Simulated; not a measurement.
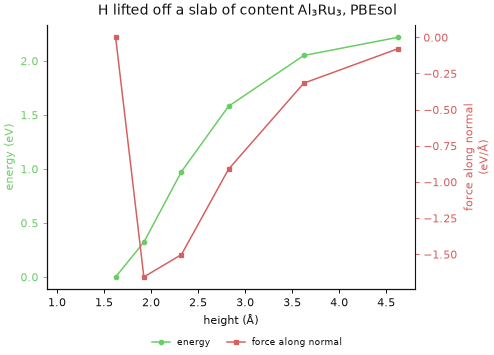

The picture above shows the energy and force along normal against height for H lifted off a slab of content Al₃Ru₃.

Structure:
```yaml
crystal:
  lattice:
    - [2.97640, 0.00000, 0.00000]
    - [0.00000, 2.97640, 0.00000]
    - [0.00000, 0.00000, 26.44100]
  atoms:
    - { symbol: Ru, position: [0.50000, 0.50000, 0.32147] }
    - { symbol: Al, position: [0.00000, 0.00000, 0.37775] }
    - { symbol: Ru, position: [0.50000, 0.50000, 0.43404] }
    - { symbol: Al, position: [0.00000, 0.00000, 0.48957] }
    - { symbol: Ru, position: [0.50000, 0.50000, 0.54750] }
    - { symbol: Al, position: [0.00000, 0.00000, 0.59499] }
    - { symbol: H, position: [0.00000, 0.00000, 0.65636] }
```

How it was computed, with an electronic-structure code: energy and normal force of an adatom against its height over the highest atom of the given rigid slab, above the lowest point of a coarse grid of places, energies count from that point, plane waves with PAW datasets, Γ-centred k mesh. Level: PBEsol, no spin polarisation.

```csv
setting,value
wave cutoff,420 eV
k mesh,10×10×1
occupations,Gaussian
smearing width,0.1 eV
boundary,dipole corrected
adsorbate,H
```

The points at height 1.073 Å and 1.323 Å are left out of the plot. What values does the calculation give there?

```json
{"height (Å)": "1.073", "energy (eV)": "3.962", "force along normal (eV/Å)": "21.8"}
{"height (Å)": "1.323", "energy (eV)": "0.763", "force along normal (eV/Å)": "6.3"}
```

Caveats: atoms far too close; without spin the lifted atom lies too high; xc potential rough in thin density.

Wall times with 7 atoms in the input: PBEsol single point (7 runs), 49 to 87 s each; PBEsol relaxation, 4.5 min. They ran on one thread of Intel Xeon at 2.5 GHz (Skylake/Cascade Lake). Launch command: `dft run input.yaml --threads 1 --pin off --max-ram 2560MiB --backend cpu --events-out ev --progress --plain --runs-dir out`. The times give a sense of scale, and aren't a controlled comparison. The hosts were shared, so the times are rough. The program was a development build.
